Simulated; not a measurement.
# PtRh: what changed settings do

Aim: change settings of a sound input for PtRh at random, sound and unsound, see how each run ends, and step back from each failure until it runs.

Computed with an electronic-structure code (DFT PBE, scalar-relativistic, plane waves, PAW for the reference; the trials change it, as their inputs show, unless a step's input says otherwise).

10 further runs of the same task are left out: 1 for a known fault of the program, 2 that didn't finish, 7 set aside as unsound or not needed.

## Step 1: The structure to begin with

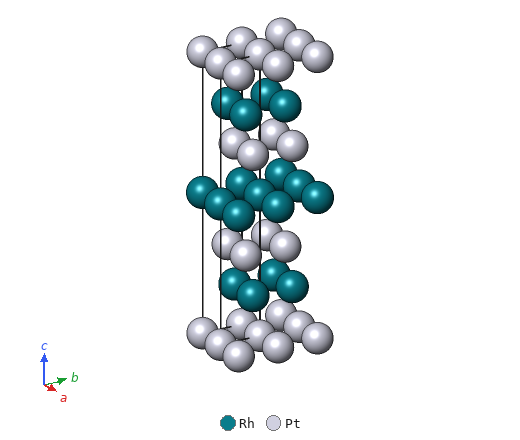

Start, viewed slightly off an axis; rhodium blue, platinum light grey. 2×2×1 cells are drawn. Atoms on the faces are drawn again on the opposite ones. The cell drawn here is the conventional one.

As a file:

```
CELL_PARAMETERS angstrom
1.37026 0.79112 4.47624
-1.37026 0.79112 4.47624
0.00000 -1.58224 4.47624
ATOMIC_POSITIONS crystal
Rh 0.50000 0.50000 0.50000
Pt 0.00000 0.00000 0.00000
```

Source of the structure: the Materials Project (structure only). It is taken as it stands there.

## Step 2: The reference input

input.yaml

```yaml
crystal:
  lattice:
    - [1.370260657, 0.7911203592, 4.4762400203]
    - [-1.370260657, 0.7911203592, 4.4762400203]
    - [0.0, -1.5822407183, 4.4762400203]
  atoms:
    - { symbol: Rh, position: [0.5, 0.5, 0.5] }
    - { symbol: Pt, position: [0.0, 0.0, 0.0] }
basis:
  ecutwfc: 420
kpoints:
  mp_grid: { grid: [6, 6, 6] }
hamiltonian:
  xc: pbe
scf:
  occupations: { method: gaussian, width: 0.1 }
output:
  forces: true
  stress: true
  eigenvalues: true
```

It was run beforehand and gave: -9462.9606 eV/atom at zero smearing, pressure 4.77 GPa, largest force 0.000 eV/Å, no gap on the mesh, in 8 SCF cycles and 2.8 s.

These settings were drawn at random to show what each does; none of the numbers is a converged property of the crystal. Energies are extrapolated to zero smearing. Many trials also carry a cap on SCF cycles, which stays when other changes are undone.

## Step 3: Trial 1

Changes to input.yaml since step 2:

```diff
@@ -9,3 +9,3 @@
 basis:
-  ecutwfc: 420
+  ecutwfc: 270
 kpoints:
@@ -16,2 +16,4 @@
   occupations: { method: gaussian, width: 0.1 }
+  algorithm: density_mixing
+  max_iter: 63
 output:
```

The run is started by

```sh
dft run input.yaml --threads 1 --pin off --max-ram 1331MiB --backend cpu --events-out ev --progress --plain --runs-dir out
```

The log of the run (excerpt; [...] marks lines left out):

```text
Warning: basis.ecutwfc = 270 eV is below the records' recommended 420 eV, and the density's cutoff is lower with it unless basis.ecutrho_ratio is high enough to keep the records' density cutoff: compare with a run at a higher cutoff
Warning: RAYON_NUM_THREADS=1 ignored (pool sized by the plan → 1); use --threads N
[...]
Pseudopotentials: kind: paw
Pseudopotential: Rh, paw, valence charge 17, recommended cutoff 420 eV (normal), Rh.paw
Pseudopotential: Pt, paw, valence charge 18, recommended cutoff 420 eV (normal), Pt.paw
Functional definition: PBE
[...]
Crystal: 2 atoms, lattice volume = 29.115 Å³
Basis set: ecut = 270 eV, 293 PW (Γ), FFT grids on a1−a3, a2−a3, a3, exchange–correlation on 30×30×54 points (8 copies of the dense FFT grid, shifted against one another)
Bands: 22, of which v1, the nominal top of the filled ones, is band 18 counted from 1 (17 counted from 0)
Symmetry: 12 space group operations
Space group: R-3m (ITA 166), of the structure as read, at distance tolerance 3.1e-5 Å
k-points: 32 of 216
[...]
SCF iter   1: F=—  HF=-18924.669300 eV  |F-HF|=—  |Δ(HF+E_count)|=         —  Δρ=2.87e-2  dr2=1.84e-1  ethr=1.77e-3  ⟨swp⟩=4.4  Hψ=2588  notcnv=0
[...]
SCF iter   7: F=-18924.642056 eV  HF=-18924.642056 eV  |F-HF|=7.39e-9  |Δ(HF+E_count)|=   3.87e-7  Δρ=1.55e-5  dr2=3.56e-8  ethr=2.86e-10  ⟨swp⟩=3.8  Hψ=2512  notcnv=0
[...]
SCF converged after 7 iterations
Free energy (F): -18924.642056 eV
[...]
E sigma→0 (E₀):  -18924.631913 eV
Entropy (-TS):   -0.020286 eV (-10.143 meV/atom)
Fermi energy:    22.643972 eV
[...]
--- Forces (eV/Å), atoms counted from 1 ---
  atom   1  Rh     0.00000000     0.00000000     0.00000000
  atom   2  Pt    -0.00000000    -0.00000000    -0.00000000
[...]
--- Stress (GPa, compression-positive) ---
        9.753022       0.000000       0.000000
        0.000000       9.753022      -0.000000
        0.000000      -0.000000       8.564364
  P = ⅓ Tr σ = 9.3568 GPa (93.568 kbar)
--- Band table (eV; the first three rows and the last of 32) ---
  k-point 0: bands = ["-76.4662", "-56.1248", "-30.5662", "-30.3372", "-30.3372", "-23.9305", "-23.6620", "-23.6620", "13.2145", "16.0964", "18.6824", "18.6824", "19.3612", "19.5422", "19.5422", "21.4768", "21.4768", "22.7730", "22.9591", "22.9591", "29.8039", "37.2515"]
[...]
```

It took 1.6 s on 1 thread of an x86-64 CPU, shared host; peak memory 0.29 GiB.

The run converges in 7 SCF iterations on 32 irreducible k-points: energy 645 meV per atom above the reference, pressure 9.36 GPa, no gap on the mesh. It warns that the cutoff lies under the recommended one.

## Step 4: Trial 2

input.yaml

```yaml
crystal:
  lattice:
    - [1.4058676585, 0.8116780711, 4.5925576598]
    - [-1.4058676585, 0.8116780711, 4.5925576598]
    - [0.0, -1.6233561421, 4.5925576598]
  atoms:
    - { symbol: Rh, position: [0.5, 0.5, 0.5] }
    - { symbol: Pt, position: [0.0, 0.0, 0.0] }
total_charge: 2
basis:
  ecutwfc: 320
kpoints:
  mp_grid: { grid: [6, 6, 6] }
hamiltonian:
  xc: pbe
scf:
  occupations: { method: gaussian, width: 0.11 }
output:
  forces: true
  stress: true
  eigenvalues: false
```

The run is started by

```sh
dft run input.yaml --threads 1 --pin off --max-ram 1331MiB --backend cpu --events-out ev --progress --plain --runs-dir out
```

The log of the run (excerpt; [...] marks lines left out):

```text
Warning: basis.ecutwfc = 320 eV is below the records' recommended 420 eV, and the density's cutoff is lower with it unless basis.ecutrho_ratio is high enough to keep the records' density cutoff: compare with a run at a higher cutoff
settings of this run that can trade accuracy for cost: output.eigenvalues: false. Do not mix this run's numbers with those of runs without the same settings; the input reference describes each key
Warning: RAYON_NUM_THREADS=1 ignored (pool sized by the plan → 1); use --threads N
[...]
Pseudopotentials: kind: paw
Pseudopotential: Rh, paw, valence charge 17, recommended cutoff 420 eV (normal), Rh.paw
Pseudopotential: Pt, paw, valence charge 18, recommended cutoff 420 eV (normal), Pt.paw
Functional definition: PBE
[...]
Crystal: 2 atoms, lattice volume = 31.444 Å³
Basis set: ecut = 320 eV, 391 PW (Γ), FFT grids on a1−a3, a2−a3, a3, exchange–correlation on 36×36×60 points (8 copies of the dense FFT grid, shifted against one another)
[...]
Symmetry: 12 space group operations
Space group: R-3m (ITA 166), of the structure as read, at distance tolerance 3.2e-5 Å
k-points: 32 of 216
[...]
SCF iter   1: F=—  HF=-18970.059124 eV  |F-HF|=—  |Δ(HF+E_count)|=         —  Δρ=2.31e-1  dr2=1.49e1  ethr=1.77e-3  ⟨swp⟩=5.0  Hψ=2644  notcnv=0
[...]
SCF iter   9: F=-18965.393120 eV  HF=-18965.393120 eV  |F-HF|=1.54e-9  |Δ(HF+E_count)|=   2.58e-9  Δρ=5.80e-6  dr2=4.02e-9  ethr=3.03e-10  ⟨swp⟩=4.0  Hψ=2096  notcnv=0
[...]
SCF converged after 9 iterations
Free energy (F): -18965.393120 eV
[...]
E sigma→0 (E₀):  -18965.379721 eV
Entropy (-TS):   -0.026798 eV (-13.399 meV/atom)
Fermi energy:    19.210062 eV
[...]
--- Forces (eV/Å), atoms counted from 1 ---
  atom   1  Rh     0.00000000    -0.00000000    -0.00000000
  atom   2  Pt     0.00000000     0.00000000     0.00000000
[...]
--- Stress (GPa, compression-positive) ---
      -12.707135       0.000000       0.000000
        0.000000     -12.707135      -0.000000
        0.000000      -0.000000     -15.577408
  P = ⅓ Tr σ = -13.6639 GPa (-136.639 kbar)
settings of this run that can trade accuracy for cost: output.eigenvalues: false. Do not mix this run's numbers with those of runs without the same settings; the input reference describes each key
```

It took 2.6 s on 1 thread of an x86-64 CPU, shared host; peak memory 0.31 GiB.

The run converges in 9 SCF iterations on 32 irreducible k-points: pressure -13.66 GPa (with the neutralising background of the charged cell). It warns that the cutoff lies under the recommended one.

## Step 5: Trial 3

Changes to input.yaml since step 2:

```diff
@@ -8,2 +8,3 @@
     - { symbol: Pt, position: [0.0, 0.0, 0.0] }
+total_charge: 1
 basis:
@@ -13,3 +14,3 @@
 hamiltonian:
-  xc: pbe
+  xc: blyp
 scf:
```

The run is started by

```sh
dft run input.yaml --threads 1 --pin off --max-ram 1331MiB --backend cpu --events-out ev --progress --plain --runs-dir out
```

The log of the run (excerpt; [...] marks lines left out):

```text
Warning: RAYON_NUM_THREADS=1 ignored (pool sized by the plan → 1); use --threads N
[...]
Pseudopotentials: kind: paw
Pseudopotential: Rh, paw, valence charge 17, recommended cutoff 420 eV (normal), Rh.paw
Pseudopotential: Pt, paw, valence charge 18, recommended cutoff 420 eV (normal), Pt.paw
Functional definition: BLYP
[...]
Crystal: 2 atoms, lattice volume = 29.115 Å³
Basis set: ecut = 420 eV, 555 PW (Γ), FFT grids on a1−a3, a2−a3, a3, exchange–correlation on 40×40×64 points (8 copies of the dense FFT grid, shifted against one another)
Bands: 21, of which v1, the nominal top of the filled ones, is band 17 counted from 1 (16 counted from 0)
Symmetry: 12 space group operations
Space group: R-3m (ITA 166), of the structure as read, at distance tolerance 3.1e-5 Å
k-points: 32 of 216
[...]
SCF iter   1: F=—  HF=-18990.167647 eV  |F-HF|=—  |Δ(HF+E_count)|=         —  Δρ=1.30e-1  dr2=4.33e0  ethr=1.77e-3  ⟨swp⟩=5.2  Hψ=2735  notcnv=0
[...]
SCF iter   8: F=-18988.847981 eV  HF=-18988.847981 eV  |F-HF|=4.45e-9  |Δ(HF+E_count)|=   3.54e-8  Δρ=5.42e-6  dr2=6.24e-9  ethr=2.94e-10  ⟨swp⟩=4.6  Hψ=2278  notcnv=0
[...]
SCF converged after 8 iterations
Free energy (F): -18988.847981 eV
[...]
E sigma→0 (E₀):  -18988.840134 eV
Entropy (-TS):   -0.015693 eV (-7.846 meV/atom)
Fermi energy:    22.427224 eV
[...]
--- Forces (eV/Å), atoms counted from 1 ---
  atom   1  Rh     0.00000000     0.00000000     0.00000000
  atom   2  Pt     0.00000000     0.00000000     0.00000000
[...]
--- Stress (GPa, compression-positive) ---
       16.675939       0.000000       0.000000
        0.000000      16.675939      -0.000000
        0.000000      -0.000000      15.399370
  P = ⅓ Tr σ = 16.2504 GPa (162.504 kbar)
--- Band table (eV; the first three rows and the last of 32) ---
  k-point 0: bands = ["-76.1676", "-56.1213", "-30.3600", "-30.1078", "-30.1078", "-23.9931", "-23.7583", "-23.7583", "14.2297", "16.7066", "19.0940", "19.0940", "19.5754", "19.7496", "19.7496", "21.5047", "21.5047", "23.0413", "23.0413", "23.8720", "30.2401"]
[...]
```

Wall time 3.4 s (1 thread of an x86-64 CPU, shared host); peak memory 0.32 GiB.

The run converges in 8 SCF iterations on 32 irreducible k-points: pressure 16.25 GPa (with the neutralising background of the charged cell), no gap on the mesh.

## Step 6: Trial 4

Changes to input.yaml since step 2:

```diff
@@ -9,3 +9,3 @@
 basis:
-  ecutwfc: 420
+  ecutwfc: "35 Ry"
 kpoints:
```

The run is started by

```sh
dft run input.yaml --threads 1 --pin off --max-ram 1331MiB --backend cpu --events-out ev --progress --plain --runs-dir out
```

The log of the run (excerpt; [...] marks lines left out):

```text
Warning: RAYON_NUM_THREADS=1 ignored (pool sized by the plan → 1); use --threads N
[...]
Pseudopotentials: kind: paw
Pseudopotential: Rh, paw, valence charge 17, recommended cutoff 420 eV (normal), Rh.paw
Pseudopotential: Pt, paw, valence charge 18, recommended cutoff 420 eV (normal), Pt.paw
Functional definition: PBE
[...]
Crystal: 2 atoms, lattice volume = 29.115 Å³
Basis set: ecut = 476.19925930478996 eV, 675 PW (Γ), FFT grids on a1−a3, a2−a3, a3, exchange–correlation on 40×40×72 points (8 copies of the dense FFT grid, shifted against one another)
Bands: 22, of which v1, the nominal top of the filled ones, is band 18 counted from 1 (17 counted from 0)
Symmetry: 12 space group operations
Space group: R-3m (ITA 166), of the structure as read, at distance tolerance 3.1e-5 Å
k-points: 32 of 216
[...]
SCF iter   1: F=—  HF=-18925.944785 eV  |F-HF|=—  |Δ(HF+E_count)|=         —  Δρ=1.78e-2  dr2=1.52e-1  ethr=1.77e-3  ⟨swp⟩=5.0  Hψ=2843  notcnv=0
[...]
SCF iter   8: F=-18925.934210 eV  HF=-18925.934210 eV  |F-HF|=4.14e-9  |Δ(HF+E_count)|=   1.73e-8  Δρ=4.51e-6  dr2=5.47e-9  ethr=2.86e-10  ⟨swp⟩=3.9  Hψ=1990  notcnv=0
[...]
SCF converged after 8 iterations
Free energy (F): -18925.934210 eV
[...]
E sigma→0 (E₀):  -18925.924255 eV
Entropy (-TS):   -0.019909 eV (-9.955 meV/atom)
Fermi energy:    22.635375 eV
[...]
--- Forces (eV/Å), atoms counted from 1 ---
  atom   1  Rh     0.00000000     0.00000000    -0.00000000
  atom   2  Pt     0.00000000     0.00000000     0.00000000
[...]
--- Stress (GPa, compression-positive) ---
        5.110097       0.000000       0.000000
        0.000000       5.110097      -0.000000
        0.000000      -0.000000       4.040872
  P = ⅓ Tr σ = 4.7537 GPa (47.537 kbar)
--- Band table (eV; the first three rows and the last of 32) ---
  k-point 0: bands = ["-76.1895", "-55.8755", "-30.4188", "-30.1917", "-30.1917", "-23.7802", "-23.5007", "-23.5007", "13.2060", "16.1102", "18.6892", "18.6892", "19.3540", "19.5528", "19.5528", "21.3876", "21.3876", "22.7215", "22.9848", "22.9848", "29.8472", "37.2237"]
[...]
```

Wall time 3.1 s (1 thread of an x86-64 CPU, shared host); peak memory 0.32 GiB.

The run converges in 8 SCF iterations on 32 irreducible k-points: energy 1.55 meV per atom below the reference, pressure 4.75 GPa, no gap on the mesh.

(Continued in part 2 of 2.)

Hardware for the timed runs behind this: one thread of Intel Xeon Platinum 8259CL (Skylake/Cascade Lake), where recorded. Some machines were shared with other jobs. The program was a development build.
